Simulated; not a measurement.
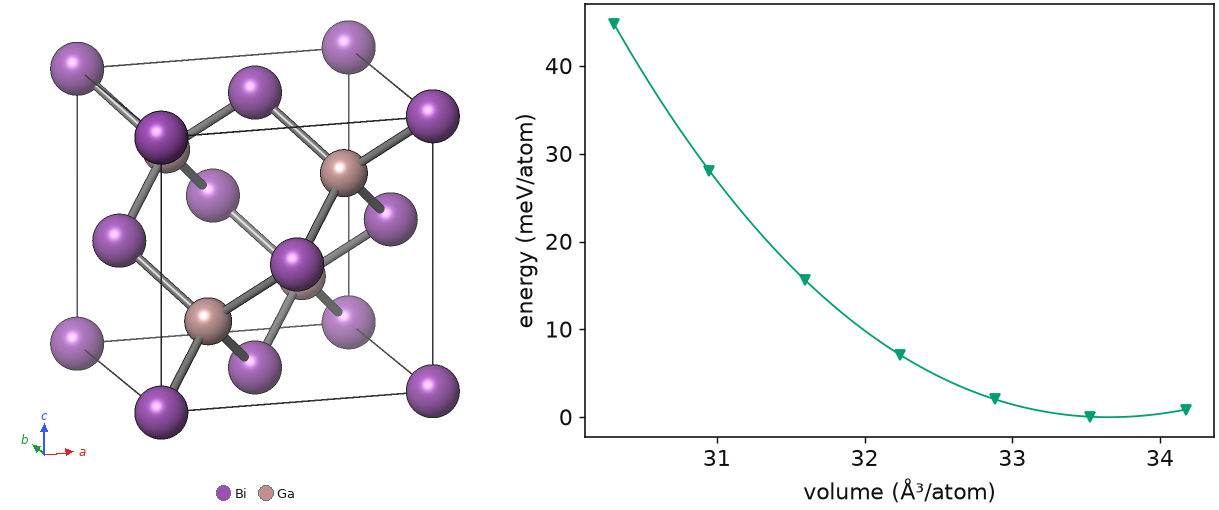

Plotted: energy against volume for GaBi, space group F-43m (No. 216). The conventional cell is drawn beside the plot.

Starting cell:
```xyz
2
Lattice="0.0000 3.1827 3.1827 3.1827 0.0000 3.1827 3.1827 3.1827 0.0000" Properties=species:S:1:pos:R:3 pbc="T T T"
Bi    0.0000    0.0000    0.0000
Ga    4.7740    4.7740    4.7740
```

Calculation: plane-wave DFT, no spin polarisation; energies at scaled volumes of the given cell, shape and fractions fixed, counted from the fit's minimum, third-order Birch-Murnaghan fit. Level: PBE.

```csv
setting,value
k mesh,7×7×7
occupations,Fermi–Dirac
smearing width,0.05 eV
potentials,built-in PAW
wave cutoff,420 eV
density cutoff,1680 eV
```

From this curve and the settings, what does the calculation give for the pressure at the same points?

The pressure falls from 4.72 GPa at volume 30.30 Å³/atom to −0.52 GPa at 34.17 Å³/atom, and changes sign near 33.66 Å³/atom.

```tsv
volume (Å³/atom)	pressure (GPa)
30.30	4.72
30.95	3.59
31.59	2.58
32.24	1.68
32.88	0.86
33.53	0.13
34.17	-0.52
```

Note: spin-orbit coupling left out, heavy elements.

The PBE equation of state behind this (2 atoms in its input) took 15 s of wall time on 2 threads of Intel Xeon at 2.7 GHz. The host was shared with other jobs. The program was a development build.
